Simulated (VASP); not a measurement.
System: TaRu (space group Pm-3m).

Computed with VASP 6.6.1: plane-wave DFT, no spin polarisation; energies at scaled volumes of the given cell, shape and fractions fixed, counted from the fit's minimum, third-order Birch-Murnaghan fit. All runs: no spin polarisation.

- k mesh: 8×8×8
- occupations: Fermi–Dirac
- smearing width: 0.05 eV
- potentials: VASP PAW PBE potentials, recommended
- wave cutoff: 520 eV

Describe the result: the energy against volume, with one curve for each functional. The cases: r2SCAN; PBEsol.

The fitted equilibrium volumes, smallest first, are PBEsol 15.515, r2SCAN 15.783 Å³/atom. The fitted bulk moduli, smallest first, are r2SCAN 268.6, PBEsol 273.1 GPa.

r2SCAN:
```csv
volume (Å³/atom),energy (meV/atom)
15.15,23.08
15.46,5.63
15.78,0.00
16.09,4.97
16.41,19.46
```

PBEsol:
```csv
volume (Å³/atom),energy (meV/atom)
14.89,23.15
15.20,5.67
15.51,0.00
15.82,4.93
16.13,19.39
```

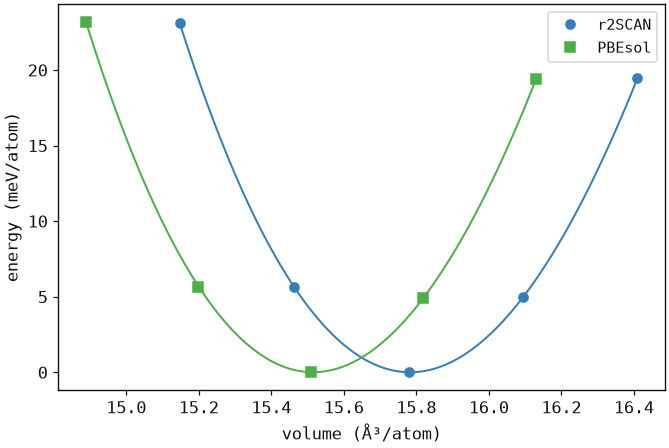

Time and hardware: 10 timed runs behind this (inputs of 2 atoms) took 5.9 s to 3.4 min of wall time each (median 36 s), on one MPI rank of Intel Xeon 6975P-C (Granite Rapids) or Intel Xeon Platinum 8488C (Sapphire Rapids). The hosts were shared with other jobs.
